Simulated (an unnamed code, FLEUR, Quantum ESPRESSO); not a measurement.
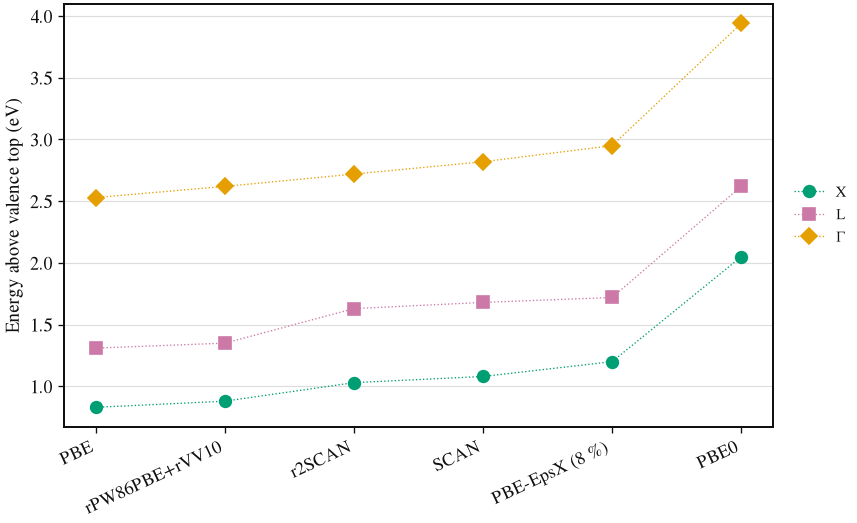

Lowest conduction level at each named k point, counted from the valence-band top at Γ, by several methods on one cell of diamond-type Si, space group Fd-3m, 2 atoms in the primitive cell; cubic a = 5.550 Å. All runs are without spin-orbit coupling and carry no moments. The cell is at −4 GPa in PBE. In some of the methods the smallest gap lies off these points.

How do the methods rank at X?

From low to high: PBE 0.83, rPW86PBE+rVV10 0.88, r2SCAN 1.03, SCAN 1.08, PBE-EpsX (8 %) 1.20, PBE0 2.05 eV. Too close to rank are PBE against rPW86PBE+rVV10 (different programs, potentials and cutoffs), r2SCAN against SCAN (different programs) and SCAN against PBE-EpsX (8 %) (different programs, potentials, meshes and cutoffs).

Do the methods agree on which of these conduction levels is lowest?

Yes: all put it at X.

```csv
method,program,X (eV),L (eV),Γ (eV)
PBE,unnamed-code LAPW,0.83,1.31,2.53
rPW86PBE+rVV10,Quantum ESPRESSO,0.88,1.35,2.62
r2SCAN,unnamed-code LAPW,1.03,1.63,2.72
SCAN,FLEUR,1.08,1.68,2.82
PBE-EpsX (8 %),unnamed code,1.20,1.72,2.95
PBE0,unnamed code,2.05,2.62,3.94
```

Settings. PBE: all-electron LAPW, 8×8×8 k mesh, Fermi-Dirac smearing of 0.05 eV (unnamed code). rPW86PBE+rVV10: PseudoDojo 0.4.1 SR PBE standard, 8×8×8 k mesh, 490 eV cutoff, Fermi-Dirac smearing of 0.05 eV (Quantum ESPRESSO 7.5). r2SCAN: all-electron LAPW, 8×8×8 k mesh, Fermi-Dirac smearing of 0.05 eV (unnamed code). SCAN: all-electron, 8×8×8 k mesh, Fermi-Dirac smearing of 0.05 eV (FLEUR MaX-R8.1 (later development tree)). PBE-EpsX (8 %): a hybrid whose share of exact exchange is set to 1/ε∞, unnamed-code PAW, 4×4×4 k mesh, 420 eV cutoff, Fermi-Dirac smearing of 0.05 eV (unnamed code). PBE0: unnamed-code PAW, 6×6×6 k mesh, 420 eV cutoff, Fermi-Dirac smearing of 0.05 eV (unnamed code).

These are six of the 35 methods that were run on this cell. The runs come from different programs and meshes, which adds differences of its own. LDA, GGA and most meta-GGA functionals understate gaps. PBE-EpsX (8 %) and PBE0: the PAW data sets were made with another functional. rPW86PBE+rVV10: the potentials were made for another functional. SCAN: the meta-GGA is that of a development version, with a GGA for the radial functions and cores and without core tails. PBE-EpsX (8 %): the k mesh is coarse, so the values aren't converged, least of all with exact exchange. PBE0: the k mesh is thin for exact exchange. Over all k points computed the smallest gap is 0.72 eV in PBE, 0.77 eV in rPW86PBE+rVV10, 0.90 eV in r2SCAN and 0.96 eV in SCAN, from the valence top at Γ to the conduction bottom at (0, 0.375, 0.375) in reduced coordinates.

Wall-clock times with 2 atoms in the input: PBE single point in the unnamed code, 3.2 s on one thread; r2SCAN single point in the unnamed code, 9.3 s on one thread; PBE0 single point in the unnamed code, 28 s on one NVIDIA H100 GPU, with 2 threads; PBE-EpsX single point in the unnamed code, 35 s on 2 threads. They ran on 1 to 2 threads of various AMD EPYC, Arm Neoverse and Intel Xeon processors, plus one NVIDIA H100 GPU for one of the runs. Each time covers all that its run computed. The hosts were shared, and the unnamed code was a development build.
